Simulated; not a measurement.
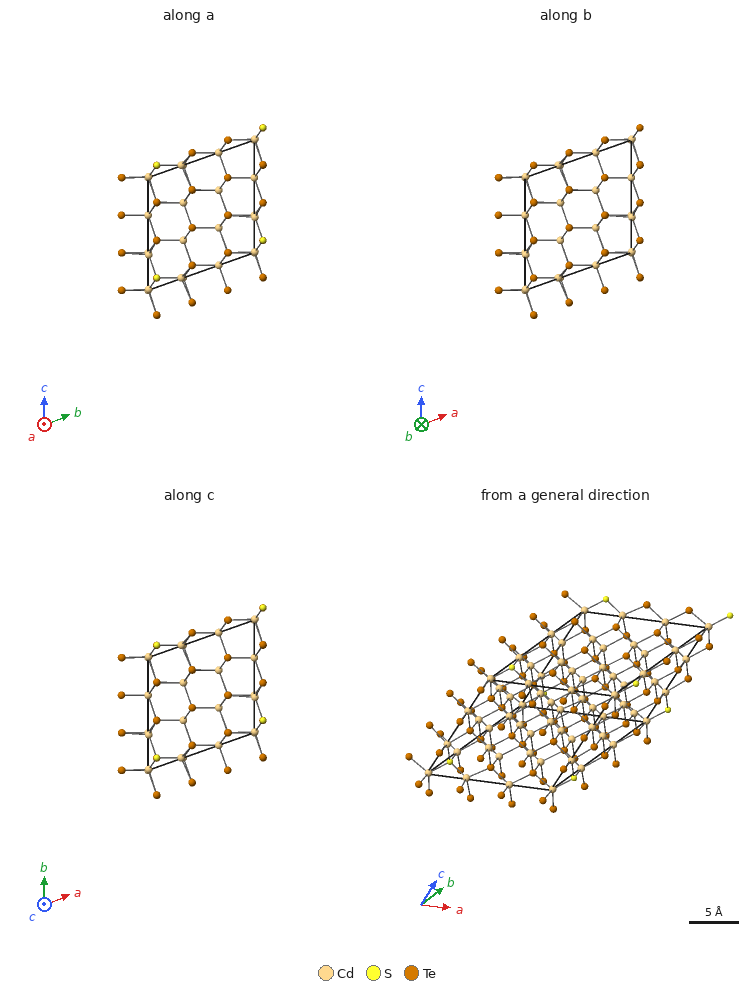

View along the a axis, along the b axis, along the c axis and from a general direction, drawn as a ball-and-stick model. The simulation cell is drawn as a box. Some neighbours outside the box are added.

The composition is Cd$_{27}$Te$_{26}$S.

Q: To which atoms is each Te bonded?

A: Each Te has four Cd in a tetrahedral arrangement at about 2.7 Å.

Q: What does the coordination shell of S look like?

A: Four Cd in a tetrahedral arrangement at about 2.5 Å.

Q: How far does the bonding extend?

A: The bonds build a three-dimensional framework.

It goes back to a structure as deposited in the Crystallography Open Database, repeated into a supercell with a point defect put in. The atoms were relaxed in a fixed cell with the program, DFT, PBE, plane-wave PAW, scalar-relativistic, frozen cores.

At this level of theory the cell isn't at rest (compressed, at 7 GPa), so its distances can differ from those at equilibrium, the more so the softer the solid.

The run behind this (54 atoms in its input) took 2.2 min on 4 threads of Intel Xeon 6975P-C (Granite Rapids), with a peak memory of 5.9 GiB. The host was shared with other jobs. The program was a development build.
